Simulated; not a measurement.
System: CuO (space group C2/c).

Computed with an electronic-structure code: plane-wave DFT, no spin polarisation; energies at scaled volumes of the given cell, shape and fractions fixed, counted from the fit's minimum, third-order Birch-Murnaghan fit. All runs: no spin polarisation.

```tsv
setting	value
k mesh	10×10×5
occupations	Fermi–Dirac
smearing width	0.05 eV
```

Settings that differ: PBE: density cutoff 4140 eV, wave cutoff 1030 eV, potentials SPMS NC; revPBE + D3(BJ): density cutoff 1680 eV, wave cutoff 420 eV, potentials built-in PAW.

What does the calculation give for the energy against volume, with one curve for each functional? The cases: PBE; revPBE + D3(BJ).

The fitted equilibrium volumes, smallest first, are revPBE + D3(BJ) 10.188, PBE 10.491 Å³/atom. The fitted bulk moduli, smallest first, are PBE 163.1, revPBE + D3(BJ) 169.8 GPa.

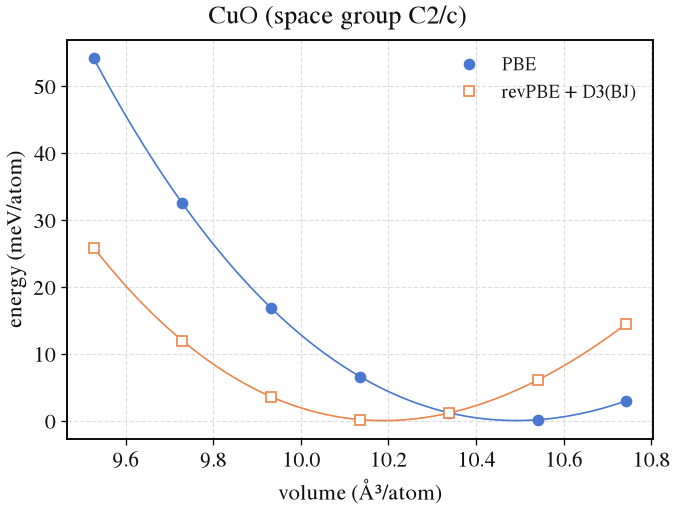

Keep in mind: the functional was run on potentials made for another functional (revPBE + D3(BJ)); the atomic fractions, and in a volume scan the shape, are frozen while scaling, which makes layered, chain and framework solids too stiff.

Cost: 16 timed runs behind this (inputs of 4 atoms) took 12 s to 4.6 min of wall time each (median 33 s), on 2 threads of Intel Xeon at 2.5 GHz (Skylake/Cascade Lake). For example: revPBE+D3(BJ) single point (7 runs), 12 to 18 s each; PBE equation of state, 4.6 min. Each time covers all that its run computed. The hosts were shared, and the program was a development build.
